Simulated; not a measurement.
System: Sn2Pt.

Input file:

```
crystal:
  lattice:
    - [0.0, 3.2125, 3.2125]
    - [3.2125, 0.0, 3.2125]
    - [3.2125, 3.2125, 0.0]
  atoms:
    - { symbol: Sn, position: [0.25, 0.25, 0.25] }
    - { symbol: Sn, position: [0.75, 0.75, 0.75] }
    - { symbol: Pt, position: [0.0, 0.0, 0.0] }
basis:
  ecutwfc: 500
kpoints:
  mp_grid: { grid: [12, 12, 12] }
hamiltonian:
  xc: r2scan
scf:
  occupations: { method: gaussian, width: 0.1 }
output:
  forces: true
  stress: true
  eigenvalues: true
  populations: true
  write_density: true
  write_potential: true
  elf: true
  volumetric_format: npy
```

Launched as:

```sh
dft run input.yaml --threads 1 --pin off --max-ram 2560MiB --backend cpu --events-out ev --progress --plain --runs-dir out
```

Below, planes, directions and counts refer to the conventional cell (a = 6.42 Å, b = 6.42 Å, c = 6.42 Å, α = 90.00°, β = 90.00°, γ = 90.00°).

Space group Fm-3m; computed pressure about 3 GPa in this cell.

Computed with DFT r2SCAN, scalar-relativistic, plane waves, PAW.

**Predict the valence pseudo-density and electron localisation function between the atoms.**

Sn–Pt (2.78 Å): the density is about 0.37 e/Å³ at the midpoint; the ELF is about 0.40 at the midpoint.

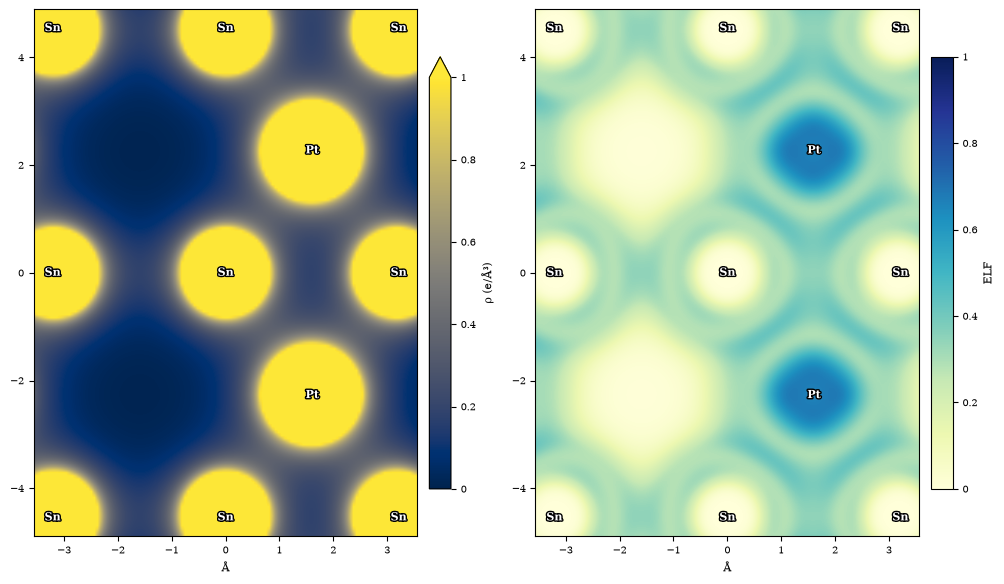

Computed valence pseudo-density and electron localisation function on the (101) plane of the conventional cell, in this order. 

Cost: the r2SCAN single point behind this (3 atoms in its input) took 20 s (wall time) on one thread of virtual AMD Turin (Zen 5), with a peak memory of 0.67 GiB. The host was shared, so the time is rough. The program was a development build.
